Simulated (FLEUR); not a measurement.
**Energy of Ag₂O along an even scaling of the cell**

System: Ag₂O (P-3m1, 3 atoms in the cell).
Method: Kohn-Sham DFT of a periodic cell, PBE, all-electron, no spin polarisation (FLEUR MaX-R8.1 (later development tree)).

The 7 runs differ only in the geometry, by an even scaling of the cell at fixed fractional positions. The structure derives from a Materials Project entry.

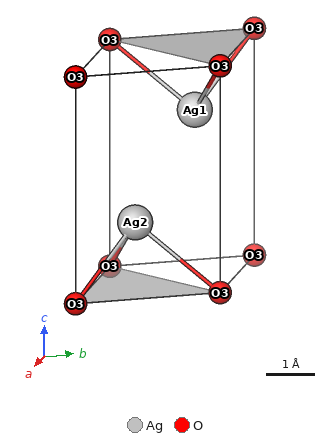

Figure 1. The structure of run 4 (polyhedral view of the cell of the calculation, seen slightly off an axis; polyhedra are completed across the faces of the cell; atoms are numbered from 1 in the order of the input).

**Input of run 4**
```
<?xml version="1.0" encoding="UTF-8" standalone="no"?>
<fleurInput fleurInputVersion="0.39">
   <comment>
      Ag2O                                                                                                
   </comment>
   <calculationSetup>
      <cutoffs Kmax="4.59" Gmax="14.2" GmaxXC="14.2" numbands="0"/>
      <scfLoop itmax="60" minDistance="0.00001" maxIterBroyd="15" imix="Anderson" alpha="0.05" precondParam="0.0" spinf="2.0" sdNocoIR="T"/>
      <coreElectrons ctail="T" frcor="F" kcrel="0" coretail_lmax="0"/>
      <xcFunctional name="pbe" relativisticCorrections="F"/>
      <magnetism jspins="1"/>
      <soc l_soc="F" theta="0.0" phi="0.0" spav="F"/>
      <expertModes spex="0" secvar="F"/>
      <geometryOptimization l_f="T" forcealpha="1.0" forcemix="BFGS" epsdisp="0.0005" epsforce="0.0002"/>
      <ldaU l_linMix="F" mixParam="0.05" spinf="1.0"/>
   </calculationSetup>
   <cell>
      <bzIntegration valenceElectrons="44.0" mode="hist" fermiSmearingEnergy="0.00183747">
         <kPointListSelection listName="default-1"/>
         <!-- k-points included here -->
         <xi:include xmlns:xi="http://www.w3.org/2001/XInclude" href="kpts.xml"> </xi:include>
      </bzIntegration>
      <!-- symmetry operations included here -->
      <xi:include xmlns:xi="http://www.w3.org/2001/XInclude" href="sym.xml"> </xi:include>
      <bulkLattice scale="1.0">
         <bravaisMatrix>
            <row-1>    6.0763539045251083     0.0000000000000000     0.0000000000000000</row-1>
            <row-2>   -3.0381769521680679     5.2622768437253544     0.0000000000000000</row-2>
            <row-3>    0.0000000000000000     0.0000000000000000     9.4269875896949547</row-3>
         </bravaisMatrix>
      </bulkLattice>
   </cell>
   <atomSpecies>
      <species name="Silver (Ag)" element="Ag" atomicNumber="47">
         <mtSphere radius="2.41" gridPoints="823" logIncrement="0.016"/>
         <atomicCutoffs lmax="10" lnonsphr="8"/>
         <electronConfig flipSpins="F">
            <coreConfig>(1s1/2) (2s1/2) (2p1/2) (2p3/2) (3s1/2) (3p1/2) (3p3/2) (3d3/2) (3d5/2)</coreConfig>
            <valenceConfig>(4s1/2) (4p1/2) (4p3/2) (5s1/2) (4d3/2) (4d5/2)</valenceConfig>
            <stateOccupation state="(5s1/2)" spinUp="0.500000" spinDown="0.500000"/>
         </electronConfig>
         <energyParameters s="5" p="5" d="4" f="4"/>
         <lo type="SCLO" l="0" n="4" eDeriv="0"/>
         <lo type="SCLO" l="1" n="4" eDeriv="0"/>
         <lo type="SCLO" l="1" n="4" eDeriv="1"/>
         <lo type="SCLO" l="2" n="4" eDeriv="2"/>
         <lo type="SCLO" l="3" n="4" eDeriv="2"/>
      </species>
      <species name="Oxygen (O)" element="O" atomicNumber="8">
         <mtSphere radius="1.57" gridPoints="537" logIncrement="0.02"/>
         <atomicCutoffs lmax="8" lnonsphr="6"/>
         <electronConfig flipSpins="F">
            <coreConfig>(1s1/2)</coreConfig>
            <valenceConfig>(2s1/2) (2p1/2) (2p3/2)</valenceConfig>
            <stateOccupation state="(2p1/2)" spinUp="0.666667" spinDown="0.666667"/>
            <stateOccupation state="(2p3/2)" spinUp="1.333333" spinDown="1.333333"/>
         </electronConfig>
         <energyParameters s="2" p="2" d="3" f="4"/>
         <lo type="SCLO" l="0" n="2" eDeriv="2"/>
         <lo type="SCLO" l="1" n="2" eDeriv="2"/>
         <lo type="SCLO" l="2" n="3" eDeriv="2"/>
      </species>
   </atomSpecies>
   <atomGroups>
      <atomGroup species="Silver (Ag)">
         <relPos label="                   1">1.000/3.000 -1.000/3.000 -.2873790000</relPos>
         <relPos label="                   2">-1.000/3.000 1.000/3.000 .2873790000</relPos>
         <force calculate="T" relaxXYZ="TTT"/>
      </atomGroup>
      <atomGroup species="Oxygen (O)">
         <relPos label="                   3">.0000000000 .0000000000 .0000000000</relPos>
         <force calculate="T" relaxXYZ="TTT"/>
      </atomGroup>
   </atomGroups>
   <output dos="F" band="F" slice="F">
      <checks vchk="F" cdinf="F"/>
      <bandDOS minEnergy="-.5*Htr" maxEnergy="0.5*Htr" sigma="0.015" storeEVData="T"/>
      <vacuumDOS vacdos="F" integ="F" star="F" nstars="0" locx1="0.0" locy1="0.0" locx2="0.0" locy2="0.0" nstm="0" tworkf="0.0"/>
      <unfoldingBand unfoldBand="F" supercellX="1" supercellY="1" supercellZ="1"/>
      <plotting iplot="0" polar="F">
         <plot TwoD="T" vec1="  1.0  0.0  0.0" vec2="  0.0  1.0  0.0" vec3="  0.0  0.0  1.0" zero="  0.0  0.0  0.0" file="plot"/>
      </plotting>
      <chargeDensitySlicing numkpt="0" minEigenval="0.0" maxEigenval="0.0" nnne="0" pallst="F"/>
      <specialOutput eonly="F"/>
      <moessbauerParams electricFieldGradient="T" isomerShift="T" coreHyperfine="T" valenceHyperfine="T"/>
      <magneticCircularDichroism mcd="F" energyLo="-10.0" energyUp="0.0"/>
   </output>
  <!-- We include the file relax.xml here to enable relaxations (see documentation) -->
  <xi:include xmlns:xi="http://www.w3.org/2001/XInclude" href="relax.xml"> <xi:fallback/> </xi:include>
</fleurInput>
```

Command:
```bash
inpgen -f crystal.txt -profile fastHighL; fleur_MPI
```

Lattice vectors (Å) and fractional positions of run 4:
```
   3.215468    0.000000    0.000000
  -1.607734    2.784677    0.000000
   0.000000    0.000000    4.988547
Ag  0.333333  0.666667  0.712621
Ag  0.666667  0.333333  0.287379
O   0.000000  0.000000  0.000000
```

Run 3 has the same physical settings and fractional positions; its lattice vectors (Å) are:
```
   3.193887    0.000000    0.000000
  -1.596944    2.765987    0.000000
   0.000000    0.000000    4.955066
```

**Results, with one run withheld**

```tsv
run	volume per atom (Å³)	free energy per atom, from the lowest run given (meV)
1	13.996	12.70
2	14.294	3.91
3	14.591	?
4	14.889	0.00
5	15.187	3.87
6	15.485	11.04
7	15.783	20.90
```

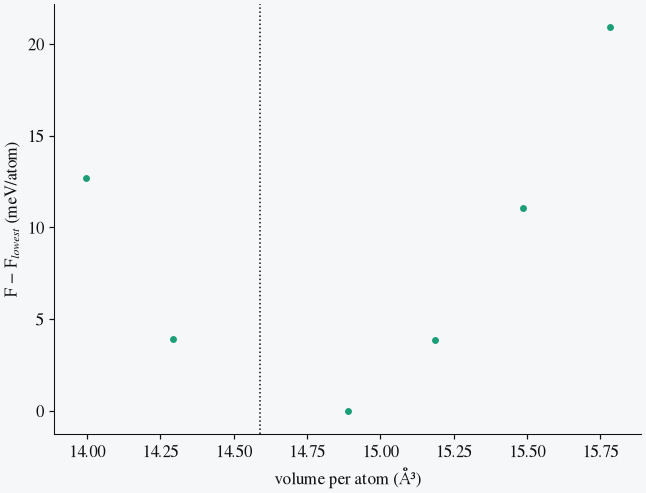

Figure 2. Free energy per atom of the runs given; the dotted line marks run 3.

What should run 3 give?

A cubic polynomial in V^(−2/3) (the Birch–Murnaghan form), fitted to the 6 runs given, misses them by at most 0.05 meV per atom. With x = V^(−2/3) − 0.16503 Å⁻², it reads F = 0.23293 − 1105.7 x + 3.8557e+05 x² + 1.7692e+06 x³ (meV per atom). At run 3 it gives −0.14 meV per atom, and the run itself gives −0.14. The fit has its minimum at 14.726 Å³ per atom, where V d²F/dV² gives 105 GPa. Cell shape and fractional positions are held, so this is the stiffness under even scaling; the relaxed bulk modulus wasn't computed and can be far lower in a crystal of layers, chains or molecules like this one.

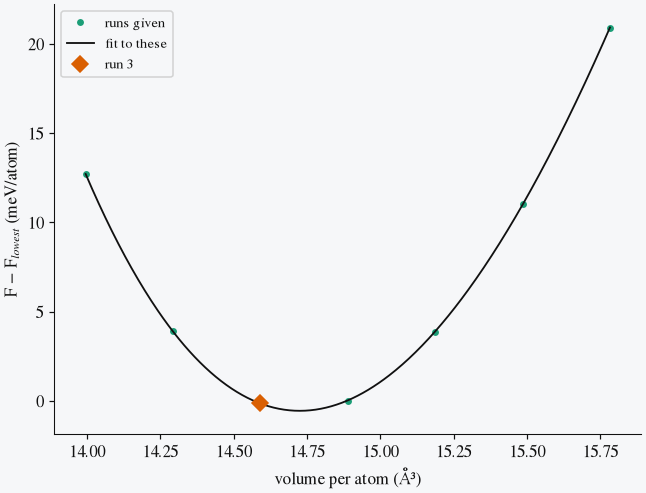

Figure 3. The fit and the withheld run.

**Output (run 3)**
```
Welcome to FLEUR        (www.flapw.de)
      MaX-Release 8.1          (www.max-centre.eu)

 ========== k-point set info ==========
 Selected k-point list: default-1
 k-point list type: mesh
 10 x 10 x 6
 Number of k points: 72

 ------------Calculation Setup---------------------------
 Number of MPI-tasks      :            1
 Number of PE/node        :            1
 Number of OMP-threads    :            1
 Most efficient MPI parallelization for:
           1           2           3           4           6           8           9          12          18          24          36          72
 Additional eigenvalue parallelization possible
 Number of basis functions:          607
 Approximate size of matrices (H+S) per k-point:         0.005 GB
 --------------------------------------------------------

 Iteration:     1   Distance:      23.12912226 me/bohr^3

 Iteration:     2   Distance:      18.21393856 me/bohr^3

 Iteration:     3   Distance:       6.22435710 me/bohr^3

 Iteration:     4   Distance:       7.72333550 me/bohr^3

 Iteration:     5   Distance:       3.27038153 me/bohr^3

 Iteration:     6   Distance:       1.72398705 me/bohr^3

 Iteration:     7   Distance:       0.85619408 me/bohr^3

 Iteration:     8   Distance:       0.15998210 me/bohr^3

 Iteration:     9   Distance:       0.12227900 me/bohr^3

 Iteration:    10   Distance:       0.04899586 me/bohr^3

 Iteration:    11   Distance:       0.03699056 me/bohr^3

 Iteration:    12   Distance:       0.00363058 me/bohr^3

 Iteration:    13   Distance:       0.00353353 me/bohr^3

 Iteration:    14   Distance:       0.00051617 me/bohr^3

 Iteration:    15   Distance:       0.00005762 me/bohr^3

 Iteration:    16   Distance:       0.00005456 me/bohr^3

 Iteration:    17   Distance:       0.00001092 me/bohr^3

 Iteration:    18   Distance:       0.00000707 me/bohr^3

 ********************************************************************
 Run finished successfully
 Stop message:
   all done
 ********************************************************************
```

Wall times with 3 atoms in the input: PBE equation of state (6 runs), 2.4 to 3.1 min each; PBE single point, 4.5 min. They ran on one thread of Arm Neoverse V1. This isn't a like-for-like benchmark. The hosts were shared with other jobs.
